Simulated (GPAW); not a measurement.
# GaP (F-43m) in GPAW: a series of runs, part 3 of 3

GPAW 26.7.0.

## (7) Equation of state, BEEF-vdW

Contents of run.py:

```python
from ase.eos import EquationOfState
from ase.io import Trajectory, read
from ase.units import GPa
from gpaw import GPAW, PW

atoms = read('GaP.xyz')

traj = Trajectory('eos.traj', 'w')
volumes, energies = [], []
for x in [0.94, 0.96, 0.98, 1.0, 1.02, 1.04, 1.06]:
    a = atoms.copy()
    a.set_cell(atoms.cell * x**(1 / 3), scale_atoms=True)
    calc = GPAW(mode=PW(600),
                xc={'name': 'BEEF-vdW', 'backend': 'libvdwxc'},
                kpts={'size': (8, 8, 8), 'gamma': True},
                occupations={'name': 'fermi-dirac', 'width': 0.05},
                nbands=11,
                convergence={'density': 1e-05, 'energy': 1e-05},
                maxiter=150,
                txt=f'eos-{x:.2f}.txt')
    a.calc = calc
    energies.append(a.get_potential_energy(force_consistent=True))
    volumes.append(a.get_volume())
    calc.write(f'eos-{x:.2f}.gpw')
    traj.write(a)
    print(f'{x:.2f} {volumes[-1]:10.4f} A^3 {energies[-1]:14.6f} eV', flush=True)

v0, e0, B = EquationOfState(volumes, energies, eos='birchmurnaghan').fit()
print(f'V0 = {v0:.4f} A^3, E0 = {e0:.6f} eV, B0 = {B / GPa:.2f} GPa')
```

Contents of GaP.xyz:

```xyz
2
Lattice="0.0000000000 2.7252500000 2.7252500000 2.7252500000 0.0000000000 2.7252500000 2.7252500000 2.7252500000 0.0000000000" Properties=species:S:1:pos:R:3 pbc="T T T"
Ga     0.0000000000      0.0000000000      0.0000000000
P      4.0878750000      4.0878750000      4.0878750000
```

Potentials or basis: GPAW PAW data sets (gpaw-data 1.2.1), pw.

Run with:

```
> OMP_NUM_THREADS=1 python run.py
```

Output:

```text
__  _  _
 | _ |_)|_||  |
 |__||  | ||/\| - 26.7.0

Input parameters:
  mode=PW(ecut=600.0),
  convergence={'density': 1e-05, 'energy': 1e-05},
  kpts=MonkhorstPack(size=(8, 8, 8), gamma=True),
  maxiter=150,
  nbands=11,
  occupations=Occupations(name='fermi-dirac', width=0.05),
  xc=XC(name='BEEF-vdW', backend='libvdwxc')

Diagonalizing LCAO Hamiltonian
Converting LCAO to pw mode

                    P

       Ga

Atoms  # Å, Bohr magnetons
|   | symbol |        x |        y |        z |    initial magnetic moments |
|---|--------|----------|----------|----------|-----------------------------|
| 0 |     Ga | 0.000000 | 0.000000 | 0.000000 | ( 0.0000,  0.0000,  0.0000) |
| 1 |      P | 4.032627 | 4.032627 | 4.032627 | ( 0.0000,  0.0000,  0.0000) |

Unit cell  # Å
| periodic |        x |        y |        z |  lengths |    angles |
|----------|----------|----------|----------|----------|-----------|
|      yes | 0.000000 | 2.688418 | 2.688418 | 3.801997 | 60.000000 |
|      yes | 2.688418 | 0.000000 | 2.688418 | 3.801997 | 60.000000 |
|      yes | 2.688418 | 2.688418 | 0.000000 | 3.801997 | 60.000000 |

Number of symmetries: 24
Symmetry operations  # r_c * U_cc + t_c -> r_c
|    | kind |            matrix            |
|----|------|------------------------------|
|  0 |  E   |  1, 0, 0,  0, 1, 0,  0, 0, 1 |
|  1 |  σ   |  1, 0, 0,  0, 0, 1,  0, 1, 0 |
|  2 |  σ   |  1, 0,-1,  0, 1,-1,  0, 0,-1 |
|  3 |  C3  |  1, 0,-1,  0, 0,-1,  0, 1,-1 |
|  4 |  C3  |  1,-1, 0,  0,-1, 1,  0,-1, 0 |
|  5 |  σ   |  1,-1, 0,  0,-1, 0,  0,-1, 1 |
|  6 |  σ   |  0, 1, 0,  1, 0, 0,  0, 0, 1 |
|  7 |  C3  |  0, 1, 0,  0, 0, 1,  1, 0, 0 |
|  8 |  C2  |  0, 1,-1,  1, 0,-1,  0, 0,-1 |
|  9 |  S4  |  0, 1,-1,  0, 0,-1,  1, 0,-1 |
| 10 |  C3  |  0, 0, 1,  1, 0, 0,  0, 1, 0 |
| 11 |  σ   |  0, 0, 1,  0, 1, 0,  1, 0, 0 |
| 12 |  S4  |  0, 0,-1,  1, 0,-1,  0, 1,-1 |
| 13 |  C3  |  0, 0,-1,  0, 1,-1,  1, 0,-1 |
| 14 |  S4  |  0,-1, 1,  1,-1, 0,  0,-1, 0 |
| 15 |  C2  |  0,-1, 1,  0,-1, 0,  1,-1, 0 |
| 16 |  C3  |  0,-1, 0,  1,-1, 0,  0,-1, 1 |
| 17 |  S4  |  0,-1, 0,  0,-1, 1,  1,-1, 0 |
| 18 |  S4  | -1, 1, 0, -1, 0, 1, -1, 0, 0 |
| 19 |  C3  | -1, 1, 0, -1, 0, 0, -1, 0, 1 |
| 20 |  C3  | -1, 0, 1, -1, 1, 0, -1, 0, 0 |
| 21 |  S4  | -1, 0, 1, -1, 0, 0, -1, 1, 0 |
| 22 |  σ   | -1, 0, 0, -1, 1, 0, -1, 0, 1 |
| 23 |  C2  | -1, 0, 0, -1, 0, 1, -1, 1, 0 |

BZ-sampling:
  Number of BZ points: 512
  Number of IBZ points: 29

  Monkhorst-Pack size: [8, 8, 8]
  Monkhorst-Pack shift: [0.0625, 0.0625, 0.0625]

[... 61 lines left out ...]

    Using partial waves for Ga as LCAO basis

  P:
    name:    Phosphorus
    Z:       15.0
    valence: 5
    core:    10
    charge:  0.0  # [|e|]
    compensation charges:
      type: gauss
      rc: 0.30  # [Å]
      lmax: 2
    cutoffs:
      filter: 1.69  # [Å]
      core: 1.81  # [Å]
    projectors
    | kind |    occ | energy [eV] | rcut [Å] |
    |------|--------|-------------|----------|
    |   3s |  2.000 |     -13.968 |    0.953 |
    |   3p |  3.000 |      -5.506 |    0.953 |
    |    s |        |      13.244 |    0.953 |
    |    p |        |      21.705 |    0.953 |
    |    d |        |       0.000 |    0.953 |

    Using partial waves for P as LCAO basis

Reference energy: -62187.585188  # eV

eigensolver:
  PPCG
  Converge bands: occupied
  niter=2

density mixing:
  MSR1-Mixer
  Pratt-step length: 0.05
  Maximum mixing coefficient: 0.75
  Old densities: 10
  SVD Regularization: 0.005
  Good broyden scale: 1.0
  Trust region scale: 1.0
  Backstep threshold: 4.0
  History deletion threshold: 6.0
  Fourier metric: weight=20.0, sigma=0.015

occupation numbers:
  Fermi-Dirac:
    width: 0.0500  # eV

poisson solver:
  ecut: 4800.0  # eV

xc functional:
  name: vdW-BEEF with libvdwxc
  Mode: serial
  Semilocal: BEEVDW with 2 nearest neighbor stencil
  Corresponding non-local functional: vdW-DF2
  Local blocksize: 48 x 48 x 48
  PAW datasets: PBE

convergence criteria:
- Maximum integral of absolute [dens]ity change: 1e-05 electrons / valence electron
- Maximum [total energy] change in last 3 cyles: 1e-05 eV / valence electron
- Maximum integral of absolute [eigenst]ate change: 4e-08 eV^2 / valence electron
maximum number of iterations: 150

SCF iterations
|iter     | |      energy | eigst |  dens |
|---------|-|-------------|-------|-------|
|iter:   1| | -117.333792 | -0.26 |       |
|iter:   2| | -117.295379 | -2.38 | -0.81 |
|iter:   3| | -117.100170 | -1.72 | -0.84 |
|iter:   4| | -117.101337 | -3.20 | -1.49 |
|iter:   5| | -117.101870 | -4.34 | -2.03 |
|iter:   6| | -117.101923 | -5.47 | -2.75 |
|iter:   7| | -117.101925c| -6.93 | -3.68 |
|iter:   8| | -117.101925c| -8.05c| -4.08 |
|iter:   9| | -117.101925c| -8.64c| -5.28c|

Converged in 9 steps
Energy contributions relative to reference atoms: (reference = -62187.585188)

Energy contributions:
  Kinetic:          33.291172
  Coulomb:         -28.902498
  Zero:              0.013816
  External:          0.000000
  Xc:             -121.504415
  Entropy:          -0.000000
  Spinorbit:         0.000000
  ----------------------------
  Free energy:    -117.101925
  Extrapolated:   -117.101925

dipole moment: (-10.658373, -10.658373, -10.658373)  # |e|*Ang

Fermi level: 6.023
Eigenvalues  # (at kpt = [0.000, 0.000, 0.000])
| band index |      eig [eV] | occ [0-2] |
|------------|---------------|-----------|
|          0 |        -7.535 |     2.000 |
|          1 |         5.161 |     2.000 |
|          2 |         5.161 |     2.000 |
|          3 |         5.161 |     2.000 |
|          4 |         7.514 |     0.000 |
|          5 |         9.214 |     0.000 |
|          6 |         9.214 |     0.000 |
|          7 |         9.214 |     0.000 |
|          8 |        14.477 |     0.000 |
|          9 |        14.947 |     0.000 |
|         10 |        14.947 |     0.000 |

Gap: 1.774 eV
Transition (v -> c):
  (s=0, k=0, n=3, [0.00, 0.00, 0.00]) -> (s=0, k=12, n=4, [0.38, 0.38, 0.00])
Direct/indirect transitions are different
Direct gap: 2.353 eV
Transition at: (s=0, k=0, n=3, [0.00, 0.00, 0.00])
# Writing to eos-0.96.gpw (mode='')
```

It took 47 s on 1 thread of Intel Xeon Platinum 8488C (Sapphire Rapids), shared host; peak memory 0.29 GiB.

Results:

- Equilibrium volume: 21.41 Å³/atom (rough: see the caveat)
- Bulk modulus: 80 GPa (rough)

Energy against volume, from the lowest point:
```csv
volume (Å³/atom),energy (meV/atom)
19.026,81.20
19.431,53.97
19.836,32.94
20.240,17.52
20.645,7.23
21.050,1.55
21.455,0.00
```

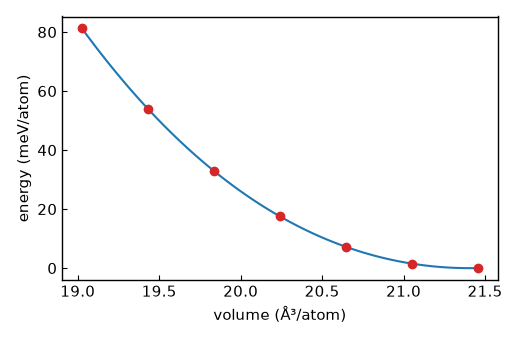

The points and the Birch-Murnaghan fit.

Caveat: the fit and the pressures disagree, or the minimum lies at the end of the range; the data sets keep Ga 3d, Li 1s and Be 1s frozen, and some such compounds lay over 1.5 % in volume off other programs; the PAW data sets were made with another functional, which shifts forces and pressure a little.

## (8) Summary

```csv
task,level,potentials or basis,spin,cutoff (eV),band path,band points,spin axis theta (degrees),spin axis phi (degrees),grid spacing,gap on the mesh (eV),pressure (GPa)
equation of state,SCAN+D3,"GPAW PAW data sets (gpaw-data 1.2.1), pw",off,600,-,-,-,-,-,-,-
band structure,r4SCAN,"GPAW PAW data sets (gpaw-data 1.2.1), pw","SOC, no magnetisation",600,"GXWKGLUWLK,UX",80,90,45,-,1.86,1.0
band structure,optPBE-vdW,"GPAW PAW data sets (gpaw-data 1.2.1), pw","SOC, no magnetisation",600,"GXWKGLUWLK,UX",60,90,0,-,1.70,-
equation of state,PBE,"GPAW PAW data sets (gpaw-data 1.2.1), fd",off,-,-,-,-,-,0.16 Å,-,-
band structure,mBEEF,"GPAW PAW data sets (gpaw-data 1.2.1), pw","SOC, no magnetisation",600,"GXWKGLUWLK,UX",80,90,45,-,2.17,1.7
equation of state,BEEF-vdW,"GPAW PAW data sets (gpaw-data 1.2.1), pw",off,600,-,-,-,-,-,-,-
```

Alike in all rows: cell as given; k mesh 8 × 8 × 8; smearing fermi-dirac 0.05 eV.

Caveats: the data sets keep Ga 3d, Li 1s and Be 1s frozen, and some such compounds lay over 1.5 % in volume off other programs (some runs); the PAW data sets were made with another functional, which shifts forces and pressure a little (some runs); spin-orbit coupling was added after a scalar SCF, so levels and gaps hold it while energy, forces, pressure and moments don't (some runs); this program's spin-orbit splittings come out too wide for heavy elements (some runs); the fit and the pressures disagree, or the minimum lies at the end of the range (some runs).

Total energies depend on the potentials used, so only differences within one code and one set of settings carry meaning.

## (9) How close it comes

Step 3. A measured gap of GaP is 2.34 eV (indirect; 10 K; quoted in “Stacking defects in GaP nanowires: Electronic structure and optical properties”, 2018, arxiv:1810.01194); the calculated 1.82 eV misses it by -0.52 eV. The value is that of r4SCAN, without temperature or zero-point motion.

Step 4. A measured gap of GaP is 2.34 eV (indirect; 10 K; quoted in “Stacking defects in GaP nanowires: Electronic structure and optical properties”, 2018, arxiv:1810.01194); the calculated 1.65 eV misses it by -0.69 eV. The value is that of optPBE-vdW, without temperature or zero-point motion.

Step 5. Measured bulk modulus of GaP: 87.5 GPa (“Phosphorous dimerization in GaP at high pressure”, 2017, arxiv:1709.06667). This calculation gives 81 GPa (-7.7 %). The fit is for a static lattice scaled at fixed shape and fixed fractional positions.

Step 6. Against the measured gap of GaP, 2.34 eV (indirect; 10 K; quoted in “Stacking defects in GaP nanowires: Electronic structure and optical properties”, 2018, arxiv:1810.01194), the calculated 2.13 eV is off by -0.21 eV. The value is that of mBEEF, without temperature or zero-point motion.
